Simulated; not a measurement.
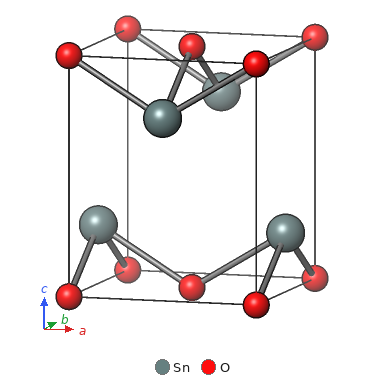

System: SnO, space group P4/nmm (No. 129). The picture shows the cell.

Structure:
```xyz
4
Lattice="3.8371 0.0000 0.0000 0.0000 3.8371 0.0000 0.0000 0.0000 4.7621" Properties=species:S:1:pos:R:3 pbc="T T T"
Sn    0.0000    1.9185    1.1584
Sn    1.9185    0.0000    3.6038
O     0.0000    0.0000    0.0000
O     1.9185    1.9185    0.0000
```

How it was computed, with an electronic-structure code: one atom of a crystal moved along a line, all else fixed, by plane-wave density functional theory with PAW datasets, free energies less that of the undisturbed cell, pressure positive in compression; scalar-relativistic. Level: PBE with D3(BJ), no spin polarisation.

wave cutoff 420 eV; k mesh 12×12×10; occupations Gaussian; smearing width 0.15 eV; k shift (0, 0, 0) (mesh steps); start relaxed; moved atom 3; direction (−0.7071, −0.7071, 0) (Cartesian unit vector).

Predict the energy change, force along the direction (sum over moved atoms) and pressure against displacement. The displacement takes the values −0.4500, −0.2250, 0.0000, 0.3375 Å.

The energy rises on both sides of the starting structure, which is therefore the lowest of these points. The energy change is 0.8538 eV/cell at displacement −0.4500 Å and 0.4608 eV/cell at 0.3375 Å; the lowest computed point is at displacement 0.0000 Å (0.0000 eV/cell). The force along the direction (sum over moved atoms) falls from 4.13 eV/Å at displacement −0.4500 Å to −2.89 eV/Å at 0.3375 Å, and changes sign near 0.00 Å. The pressure goes from 5.998 GPa at displacement −0.4500 Å to 3.369 GPa at 0.3375 Å, not monotonically, with a low of −0.007 GPa at 0.0000 Å.

| displacement (Å) | energy change (eV/cell) | force along the direction (sum over moved atoms) (eV/Å) | pressure (GPa) |
| --- | --- | --- | --- |
| −0.4500 | 0.8538 | 4.13 | 5.998 |
| −0.2250 | 0.1982 | 1.81 | 1.491 |
| 0.0000 | 0.0000 | 0.00 | −0.007 |
| 0.3375 | 0.4608 | −2.89 | 3.369 |

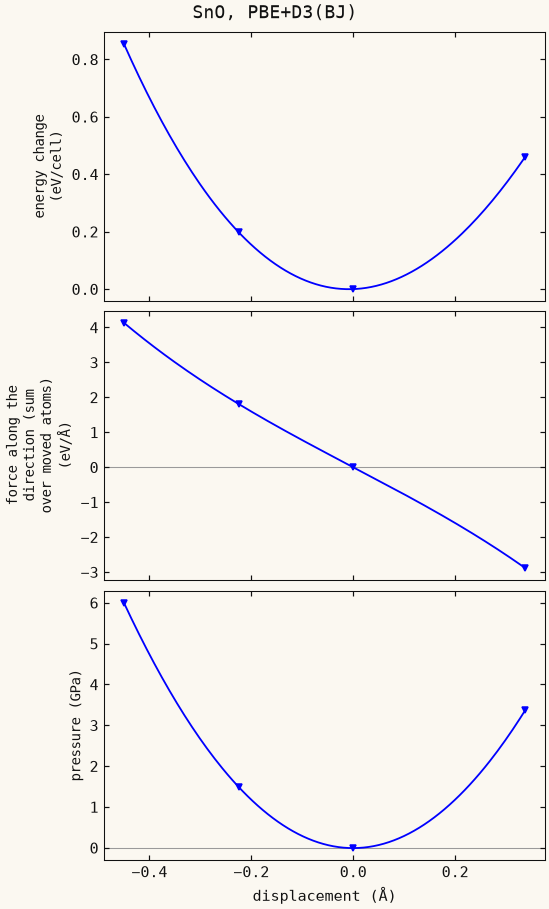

Timing: 4 of the runs behind this (PBE+D3(BJ) single point; inputs of 4 atoms) needed 10 to 74 s of wall time each, on 1 to 2 threads of Arm Neoverse V1 or Arm Neoverse V2. Launch command of the longest: `dft run input.yaml --threads 1 --pin off --max-ram 2560MiB --backend cpu --events-out ev --progress --plain --runs-dir out`. The hosts were shared, so the times are rough. The program was a development build.
